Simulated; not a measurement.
**TiO$_{2}$: geometry relaxation (part 1 of 3)**

System: TiO$_{2}$ (slab, 18 atoms in the cell).
Method: DFT PBE+D3(BJ), scalar-relativistic, plane waves, PAW, no spin polarisation.

The structure derives from an entry of the Crystallography Open Database. The input holds or restrains some coordinates.

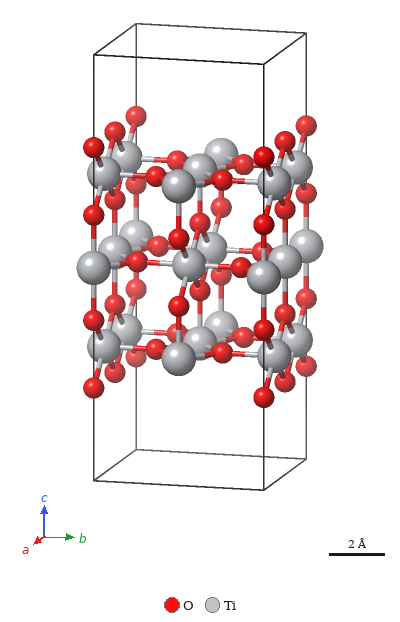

Fig. 1: The structure as given in the input (ball-and-stick view of the 2 × 1 repeat of the cell, with the vacuum cut short, seen slightly off an axis). An atom can appear more than once, as a periodic image. Near neighbours in the periodic cell (some may lie outside the picture): O has 2 Ti at 1.95 Å; Ti has 5 O at 1.95 to 1.98 Å; Ti has 6 O at 1.95 to 1.98 Å; O has 3 Ti at 1.95 to 1.98 Å.

The input
```yaml
crystal:
  lattice:
    - [2.9542647319, 0.0, 0.0]
    - [0.0, 6.5169289198, 0.0]
    - [0.0, 0.0, 26.0666474744]
  atoms:
    - { symbol: O, position: [0.0, 0.0, 0.3260871966] }
    - { symbol: Ti, position: [0.0, 0.5, 0.3749948775] }
    - { symbol: Ti, position: [0.5, 0.0, 0.3749948775] }
    - { symbol: O, position: [0.5, 0.3043772929, 0.3749948775] }
    - { symbol: O, position: [0.5, 0.6956227071, 0.3749948775] }
    - { symbol: O, position: [0.0, 0.0, 0.4239025584] }
    - { symbol: O, position: [0.0, 0.5, 0.4510923191] }
    - { symbol: Ti, position: [0.0, 0.0, 0.5] }
    - { symbol: Ti, position: [0.5, 0.5, 0.5] }
    - { symbol: O, position: [0.5, 0.8043772929, 0.5] }
    - { symbol: O, position: [0.5, 0.1956227071, 0.5] }
    - { symbol: O, position: [0.0, 0.5, 0.5489076809] }
    - { symbol: O, position: [0.0, 0.0, 0.5760974416] }
    - { symbol: Ti, position: [0.0, 0.5, 0.6250051225] }
    - { symbol: Ti, position: [0.5, 0.0, 0.6250051225] }
    - { symbol: O, position: [0.5, 0.3043772929, 0.6250051225] }
    - { symbol: O, position: [0.5, 0.6956227071, 0.6250051225] }
    - { symbol: O, position: [0.0, 0.0, 0.6739128034] }
basis:
  ecutwfc: 420
kpoints:
  mp_grid: { grid: [9, 4, 1] }
hamiltonian:
  xc: pbe
  dispersion: d3bj
scf:
  occupations: { method: gaussian, width: 0.05 }
output:
  forces: true
  eigenvalues: true
  write_density: true
  write_potential: true
  elf: true
  volumetric_format: npy
relax:
  adjacent_minimum: "off"
  f_tol: 0.03
  max_steps: 70
  constraints: [{ sites: [0, 1, 2, 3, 4, 5, 6] }]
efield:
  axis: 3
  dipole_correction: true
```

Run as:
```bash
dft run input.yaml --threads 4 --pin off --max-ram 10240MiB --backend cpu --events-out ev --progress --plain --runs-dir out
```

Log
```
Engine: dft, x86_64-unknown-linux-gnu
Pseudopotentials: kind: paw
Pseudopotential: O, paw, valence charge 6, recommended cutoff 420 eV (normal), O.paw
Pseudopotential: Ti, paw, valence charge 12, recommended cutoff 420 eV (normal), Ti.paw
Functional definition: PBE
  parameter kappa = 0.804
  parameter beta = 0.06672455060314922
  exchange = pbe_x(kappa = kappa, mu = beta*pi^2/3)
  correlation = pbe_c(beta = beta)
Crystal: 18 atoms, lattice volume = 501.854 Å³
Basis set: ecut = 420 eV, 9707 PW (Γ), exchange–correlation on 40×90×360 points (8 copies of the dense FFT grid, shifted against one another)
Bands: 90, of which v1, the nominal top of the filled ones, is band 72 counted from 1 (71 counted from 0)
Symmetry: 4 space group operations
k-points: 15 of 36
Non-local potential: O, projectors of the file, l = 0: 2, l = 1: 2, l = 2: 1
Non-local potential: Ti, projectors of the file, l = 0: 3, l = 1: 2, l = 2: 3, l = 3: 1
PAW form: soft (Blöchl's): semilocal exchange-correlation on the pseudo side does not see the compensation charge
PAW one-centre angular grid: O, 110 points (default); XC on 64 Gauss nodes
PAW one-centre angular grid: Ti, 590 points (default); XC on 64 Gauss nodes
Initial density: superposition of atomic densities (neutral atoms: chi_scale 0, normalization atom), corrected by the library's trained network
Initial wavefunctions: pseudopotential atomic-orbital guess
Functional: x = pbe(κ = 0.804, μ = 0.2195149727645171), c = pbe(β = 0.06672455060314922)
SCF iter   1: F=—  HF=-21832.103729 eV  |F-HF|=—  |Δ(HF+E_count)|=         —  Δρ=4.57e-3  dr2=3.45e-1  ethr=1.77e-3  p=0.000 e·Å  D=1.83e-13 V/Å  ΔV_dip=-0.00 eV  dr2_dipole=7.64e-9  V_vac-E_F(+/−)=6.28/6.28 eV  ⟨swp⟩=6.9  Hψ=5856  notcnv=0  defer=3
efield: sawtooth ramp at fractional position 0.9500 (placed from the atoms, in the widest stretch of the axis that holds none; the zero of the levels goes with the place), width 0.1000; the density the first Hamiltonian is built on has a dipole p = 0.000 e·Å; the dipole correction subtracts the counter field D = 1.83e-13 V/Å, which shifts the + side's vacuum level by -0.00 eV against the − side's; the planar-averaged density in the ramp window peaks in size at 3.7e-6 e/Å³
preconditioner: auto → Resta (q_TF=auto, 2.216 Å⁻¹)  ε∞=4.2  [insulator: Δε(μ)=1.172 eV  Ē_g=9.090 eV  σ=0.050 eV  W_gap=1.00  n_scr=80 (ndim 8)  ℏωp=16.2 eV  f_vac=0.596  D(μ)=0.00/eV (n_scr^D=0)  ε∞_Penn≈4.2  vacuum switching on, ρ_ref=6.0e-3 e/Å³]
SCF iter   2: F=—  HF=-21832.066108 eV  |F-HF|=—  |Δ(HF+E_count)|=   3.76e-2  Δρ=4.29e-3  dr2=9.21e-2  ethr=2.39e-4  p=-0.000 e·Å  D=-9.65e-6 V/Å  ΔV_dip=0.00 eV  dr2_dipole=2.08e-8  V_vac-E_F(+/−)=6.41/6.41 eV  ⟨swp⟩=2.1  Hψ=2031  notcnv=0  defer=153
SCF iter   3: F=—  HF=-21832.057552 eV  |F-HF|=—  |Δ(HF+E_count)|=   8.56e-3  Δρ=1.94e-3  dr2=2.95e-2  ethr=6.40e-5  p=0.000 e·Å  D=1.56e-6 V/Å  ΔV_dip=-0.00 eV  dr2_dipole=1.84e-9  V_vac-E_F(+/−)=6.41/6.41 eV  ⟨swp⟩=2.0  Hψ=1881  notcnv=0  defer=153
SCF iter   4: F=—  HF=-21832.054679 eV  |F-HF|=—  |Δ(HF+E_count)|=   2.87e-3  Δρ=7.25e-4  dr2=3.13e-3  ethr=2.05e-5  p=0.000 e·Å  D=1.97e-7 V/Å  ΔV_dip=-0.00 eV  dr2_dipole=5.83e-12  V_vac-E_F(+/−)=6.42/6.42 eV  ⟨swp⟩=2.0  Hψ=1636  notcnv=0  defer=150
SCF iter   5: F=—  HF=-21832.054616 eV  |F-HF|=—  |Δ(HF+E_count)|=   6.35e-5  Δρ=3.85e-4  dr2=8.08e-4  ethr=2.17e-6  p=0.000 e·Å  D=1.46e-6 V/Å  ΔV_dip=-0.00 eV  dr2_dipole=2.77e-10  V_vac-E_F(+/−)=6.43/6.43 eV  ⟨swp⟩=2.1  Hψ=1941  notcnv=0  defer=150
SCF iter   6: F=—  HF=-21832.054619 eV  |F-HF|=—  |Δ(HF+E_count)|=   3.29e-6  Δρ=1.45e-4  dr2=8.06e-5  ethr=5.61e-7  p=0.000 e·Å  D=4.31e-7 V/Å  ΔV_dip=-0.00 eV  dr2_dipole=3.62e-13  V_vac-E_F(+/−)=6.43/6.43 eV  ⟨swp⟩=2.0  Hψ=1807  notcnv=0  defer=150
SCF iter   7: F=—  HF=-21832.054632 eV  |F-HF|=—  |Δ(HF+E_count)|=   1.35e-5  Δρ=8.56e-5  dr2=3.61e-5  ethr=1.56e-8  p=0.000 e·Å  D=3.13e-7 V/Å  ΔV_dip=-0.00 eV  dr2_dipole=1.53e-11  V_vac-E_F(+/−)=6.43/6.43 eV  ⟨swp⟩=20.3  Hψ=14776  notcnv=0
SCF iter   8: F=-21832.054633 eV  HF=-21832.054633 eV  |F-HF|=1.01e-7  |Δ(HF+E_count)|=   7.21e-7  Δρ=2.53e-5  dr2=3.13e-6  ethr=1.56e-8  p=-0.000 e·Å  D=-2.03e-7 V/Å  ΔV_dip=0.00 eV  dr2_dipole=1.21e-11  V_vac-E_F(+/−)=6.43/6.43 eV  ⟨swp⟩=13.1  Hψ=12730  notcnv=0
SCF 1 converged in 8 iterations: F = -21832.054633 eV  dr2 = 3.13e-6
  greatest PAW one-centre occupation: 0.999 electrons in one spin orbital (limit 2), on the Ti atom at site 8 (counted from 0), in its partial waves of l = 0
relax step   1: F+E_penalty+E_count = -21832.05463324 eV  Δ(F+E_penalty+E_count) = +0.000e0 eV  max|allowed force component| = 3.362e0 eV/Å  Δτ_max = 0.0000 Å  (8 SCF iters, dr2 threshold 2.25e-5 eV, accepted)
Initial density: handed on by an earlier stage of this run
Initial wavefunctions: those handed on with the density
iter 1 solved again at ethr=1.41e-4 eV; its pass at ethr=3.10e-3 eV (dr2=2.02e-1 eV) is discarded
SCF iter   1: F=—  HF=-21832.679525 eV  |F-HF|=—  |Δ(HF+E_count)|=         —  Δρ=5.19e-3  dr2=2.02e-1  ethr=1.41e-4  p=0.000 e·Å  D=4.26e-7 V/Å  ΔV_dip=-0.00 eV  dr2_dipole=8.44e-3  V_vac-E_F(+/−)=6.44/6.44 eV  ⟨swp⟩=1.3  Hψ=4169  notcnv=0  defer=156
efield: sawtooth ramp at fractional position 0.9500 (handed on by an earlier solve), width 0.1000; the density the first Hamiltonian is built on has a dipole p = 0.000 e·Å; the dipole correction subtracts the counter field D = 4.26e-7 V/Å, which shifts the + side's vacuum level by -0.00 eV against the − side's; the planar-averaged density in the ramp window peaks in size at 1.4e-6 e/Å³
preconditioner: auto → Resta (q_TF=auto, 2.216 Å⁻¹)  ε∞=4.1  [insulator: Δε(μ)=1.045 eV  Ē_g=9.156 eV  σ=0.050 eV  W_gap=1.00  n_scr=80 (ndim 8)  ℏωp=16.2 eV  f_vac=0.598  D(μ)=0.00/eV (n_scr^D=0)  ε∞_Penn≈4.1  vacuum switching on, ρ_ref=6.1e-3 e/Å³]
SCF iter   2: F=—  HF=-21832.636583 eV  |F-HF|=—  |Δ(HF+E_count)|=   4.29e-2  Δρ=2.79e-3  dr2=4.89e-2  ethr=1.40e-4  p=-0.021 e·Å  D=-7.58e-3 V/Å  ΔV_dip=0.20 eV  dr2_dipole=2.02e-5  V_vac-E_F(+/−)=6.60/6.41 eV  ⟨swp⟩=3.3  Hψ=2038  notcnv=0  defer=156
SCF iter   3: F=—  HF=-21832.630910 eV  |F-HF|=—  |Δ(HF+E_count)|=   5.67e-3  Δρ=2.74e-3  dr2=4.76e-2  ethr=3.40e-5  p=-0.016 e·Å  D=-5.63e-3 V/Å  ΔV_dip=0.15 eV  dr2_dipole=1.62e-3  V_vac-E_F(+/−)=6.57/6.42 eV  ⟨swp⟩=2.5  Hψ=2319  notcnv=0  defer=154
SCF iter   4: F=—  HF=-21832.624667 eV  |F-HF|=—  |Δ(HF+E_count)|=   6.24e-3  Δρ=7.87e-4  dr2=3.54e-3  ethr=3.31e-5  p=-0.024 e·Å  D=-8.49e-3 V/Å  ΔV_dip=0.22 eV  dr2_dipole=1.15e-6  V_vac-E_F(+/−)=6.63/6.41 eV  ⟨swp⟩=2.0  Hψ=1870  notcnv=0  defer=154
SCF iter   5: F=—  HF=-21832.624350 eV  |F-HF|=—  |Δ(HF+E_count)|=   3.17e-4  Δρ=3.57e-4  dr2=7.06e-4  ethr=2.46e-6  p=-0.025 e·Å  D=-9.07e-3 V/Å  ΔV_dip=0.24 eV  dr2_dipole=1.21e-5  V_vac-E_F(+/−)=6.65/6.41 eV  ⟨swp⟩=2.9  Hψ=1901  notcnv=0  defer=154
SCF iter   6: F=—  HF=-21832.624306 eV  |F-HF|=—  |Δ(HF+E_count)|=   4.38e-5  Δρ=1.74e-4  dr2=1.68e-4  ethr=4.90e-7  p=-0.027 e·Å  D=-9.56e-3 V/Å  ΔV_dip=0.25 eV  dr2_dipole=1.59e-6  V_vac-E_F(+/−)=6.66/6.41 eV  ⟨swp⟩=2.3  Hψ=2018  notcnv=0  defer=154
SCF iter   7: F=-21832.624281 eV  HF=-21832.624298 eV  |F-HF|=1.68e-5  |Δ(HF+E_count)|=   8.49e-6  Δρ=6.99e-5  dr2=3.22e-5  ethr=6.94e-8  p=-0.028 e·Å  D=-9.92e-3 V/Å  ΔV_dip=0.26 eV  dr2_dipole=2.78e-7  V_vac-E_F(+/−)=6.67/6.41 eV  ⟨swp⟩=19.8  Hψ=14088  notcnv=0
SCF 2 converged in 7 iterations: F = -21832.624281 eV  dr2 = 3.22e-5
relax step   2: F+E_penalty+E_count = -21832.62428093 eV  Δ(F+E_penalty+E_count) = -5.696e-1 eV  max|allowed force component| = 2.316e0 eV/Å  Δτ_max = 0.0885 Å  (7 SCF iters, dr2 threshold 1.00e-4 eV, accepted)
SCF iter   1: F=—  HF=-21833.027897 eV  |F-HF|=—  |Δ(HF+E_count)|=         —  Δρ=7.50e-3  dr2=3.60e-1  ethr=2.24e-3  p=-0.028 e·Å  D=-9.93e-3 V/Å  ΔV_dip=0.26 eV  dr2_dipole=5.97e-4  V_vac-E_F(+/−)=6.70/6.44 eV  ⟨swp⟩=3.4  Hψ=2674  notcnv=0  defer=159
efield: sawtooth ramp at fractional position 0.9500 (handed on by an earlier solve), width 0.1000; the density the first Hamiltonian is built on has a dipole p = -0.028 e·Å; the dipole correction subtracts the counter field D = -9.93e-3 V/Å, which shifts the + side's vacuum level by +0.26 eV against the − side's; the planar-averaged density in the ramp window peaks in size at 9.2e-7 e/Å³
preconditioner: auto → Resta (q_TF=auto, 2.216 Å⁻¹)  ε∞=4.1  [insulator: Δε(μ)=1.069 eV  Ē_g=9.255 eV  σ=0.050 eV  W_gap=1.00  n_scr=80 (ndim 8)  ℏωp=16.2 eV  f_vac=0.598  D(μ)=0.00/eV (n_scr^D=0)  ε∞_Penn≈4.1  vacuum switching on, ρ_ref=6.2e-3 e/Å³]
SCF iter   2: F=—  HF=-21832.931552 eV  |F-HF|=—  |Δ(HF+E_count)|=   9.63e-2  Δρ=3.67e-3  dr2=7.95e-2  ethr=2.50e-4  p=-0.009 e·Å  D=-3.26e-3 V/Å  ΔV_dip=0.09 eV  dr2_dipole=1.40e-7  V_vac-E_F(+/−)=6.57/6.49 eV  ⟨swp⟩=2.1  Hψ=2164  notcnv=0  defer=168
SCF iter   3: F=—  HF=-21832.915701 eV  |F-HF|=—  |Δ(HF+E_count)|=   1.59e-2  Δρ=3.11e-3  dr2=5.73e-2  ethr=5.52e-5  p=-0.002 e·Å  D=-7.71e-4 V/Å  ΔV_dip=0.02 eV  dr2_dipole=4.88e-6  V_vac-E_F(+/−)=6.50/6.48 eV  ⟨swp⟩=2.2  Hψ=2180  notcnv=0  defer=168
SCF iter   4: F=—  HF=-21832.906935 eV  |F-HF|=—  |Δ(HF+E_count)|=   8.77e-3  Δρ=8.39e-4  dr2=4.02e-3  ethr=3.98e-5  p=-0.000 e·Å  D=-1.55e-4 V/Å  ΔV_dip=0.00 eV  dr2_dipole=4.50e-6  V_vac-E_F(+/−)=6.49/6.49 eV  ⟨swp⟩=2.0  Hψ=2049  notcnv=0  defer=168
SCF iter   5: F=—  HF=-21832.906814 eV  |F-HF|=—  |Δ(HF+E_count)|=   1.21e-4  Δρ=4.44e-4  dr2=1.04e-3  ethr=2.79e-6  p=-0.000 e·Å  D=-1.51e-4 V/Å  ΔV_dip=0.00 eV  dr2_dipole=3.41e-6  V_vac-E_F(+/−)=6.49/6.49 eV  ⟨swp⟩=3.0  Hψ=1877  notcnv=0  defer=168
SCF iter   6: F=—  HF=-21832.906815 eV  |F-HF|=—  |Δ(HF+E_count)|=   5.46e-7  Δρ=2.47e-4  dr2=3.32e-4  ethr=7.25e-7  p=-0.001 e·Å  D=-2.95e-4 V/Å  ΔV_dip=0.01 eV  dr2_dipole=2.50e-6  V_vac-E_F(+/−)=6.49/6.48 eV  ⟨swp⟩=2.2  Hψ=1837  notcnv=0  defer=168
SCF iter   7: F=-21832.906783 eV  HF=-21832.906809 eV  |F-HF|=2.58e-5  |Δ(HF+E_count)|=   5.69e-6  Δρ=9.58e-5  dr2=5.01e-5  ethr=6.94e-8  p=-0.002 e·Å  D=-5.41e-4 V/Å  ΔV_dip=0.01 eV  dr2_dipole=2.80e-7  V_vac-E_F(+/−)=6.50/6.48 eV  ⟨swp⟩=21.5  Hψ=14252  notcnv=0
SCF 3 converged in 7 iterations: F = -21832.906783 eV  dr2 = 5.01e-5
relax step   3: F+E_penalty+E_count = -21832.90678326 eV  Δ(F+E_penalty+E_count) = -2.825e-1 eV  max|allowed force component| = 6.374e-1 eV/Å  Δτ_max = 0.1031 Å  (7 SCF iters, dr2 threshold 1.00e-4 eV, accepted)
SCF iter   1: F=—  HF=-21832.936323 eV  |F-HF|=—  |Δ(HF+E_count)|=         —  Δρ=1.97e-3  dr2=3.61e-2  ethr=1.61e-4  p=-0.001 e·Å  D=-5.41e-4 V/Å  ΔV_dip=0.01 eV  dr2_dipole=9.77e-4  V_vac-E_F(+/−)=6.49/6.48 eV  ⟨swp⟩=2.3  Hψ=2453  notcnv=0  defer=164
efield: sawtooth ramp at fractional position 0.9500 (handed on by an earlier solve), width 0.1000; the density the first Hamiltonian is built on has a dipole p = -0.001 e·Å; the dipole correction subtracts the counter field D = -5.41e-4 V/Å, which shifts the + side's vacuum level by +0.01 eV against the − side's; the planar-averaged density in the ramp window peaks in size at 2.4e-7 e/Å³
preconditioner: auto → Resta (q_TF=auto, 2.216 Å⁻¹)  ε∞=4.1  [insulator: Δε(μ)=1.008 eV  Ē_g=9.254 eV  σ=0.050 eV  W_gap=1.00  n_scr=80 (ndim 8)  ℏωp=16.2 eV  f_vac=0.596  D(μ)=0.00/eV (n_scr^D=0)  ε∞_Penn≈4.1  vacuum switching on, ρ_ref=6.2e-3 e/Å³]
SCF iter   2: F=—  HF=-21832.929586 eV  |F-HF|=—  |Δ(HF+E_count)|=   6.74e-3  Δρ=1.21e-3  dr2=6.83e-3  ethr=2.51e-5  p=0.007 e·Å  D=2.40e-3 V/Å  ΔV_dip=-0.06 eV  dr2_dipole=1.31e-5  V_vac-E_F(+/−)=6.41/6.47 eV  ⟨swp⟩=2.1  Hψ=1982  notcnv=0  defer=161
SCF iter   3: F=—  HF=-21832.928152 eV  |F-HF|=—  |Δ(HF+E_count)|=   1.43e-3  Δρ=8.14e-4  dr2=4.06e-3  ethr=4.74e-6  p=0.008 e·Å  D=2.73e-3 V/Å  ΔV_dip=-0.07 eV  dr2_dipole=2.98e-5  V_vac-E_F(+/−)=6.40/6.48 eV  ⟨swp⟩=2.2  Hψ=2097  notcnv=0  defer=161
SCF iter   4: F=—  HF=-21832.927587 eV  |F-HF|=—  |Δ(HF+E_count)|=   5.66e-4  Δρ=3.23e-4  dr2=5.15e-4  ethr=2.82e-6  p=0.006 e·Å  D=2.21e-3 V/Å  ΔV_dip=-0.06 eV  dr2_dipole=2.58e-6  V_vac-E_F(+/−)=6.42/6.47 eV  ⟨swp⟩=2.0  Hψ=1763  notcnv=0  defer=161
SCF iter   5: F=—  HF=-21832.927533 eV  |F-HF|=—  |Δ(HF+E_count)|=   5.40e-5  Δρ=1.16e-4  dr2=6.30e-5  ethr=3.57e-7  p=0.006 e·Å  D=2.26e-3 V/Å  ΔV_dip=-0.06 eV  dr2_dipole=7.36e-7  V_vac-E_F(+/−)=6.41/6.47 eV  ⟨swp⟩=2.6  Hψ=1943  notcnv=0  defer=160
SCF iter   6: F=-21832.927522 eV  HF=-21832.927536 eV  |F-HF|=1.40e-5  |Δ(HF+E_count)|=   3.13e-6  Δρ=6.94e-5  dr2=2.48e-5  ethr=2.14e-8  p=0.007 e·Å  D=2.39e-3 V/Å  ΔV_dip=-0.06 eV  dr2_dipole=2.47e-7  V_vac-E_F(+/−)=6.41/6.47 eV  ⟨swp⟩=21.3  Hψ=15335  notcnv=0
SCF 4 converged in 6 iterations: F = -21832.927522 eV  dr2 = 2.48e-5
relax step   4: F+E_penalty+E_count = -21832.92752198 eV  Δ(F+E_penalty+E_count) = -2.074e-2 eV  max|allowed force component| = 2.701e-1 eV/Å  Δτ_max = 0.0366 Å  (6 SCF iters, dr2 threshold 3.08e-5 eV, accepted)
```

Cost: a run of the PBE+D3(BJ) relaxation behind this (18 atoms in its input) needed 77 s (wall time) on 4 threads of Intel Xeon 6975P-C (Granite Rapids), with a peak memory of 1.5 GiB. The host was shared, and the program was a development build.
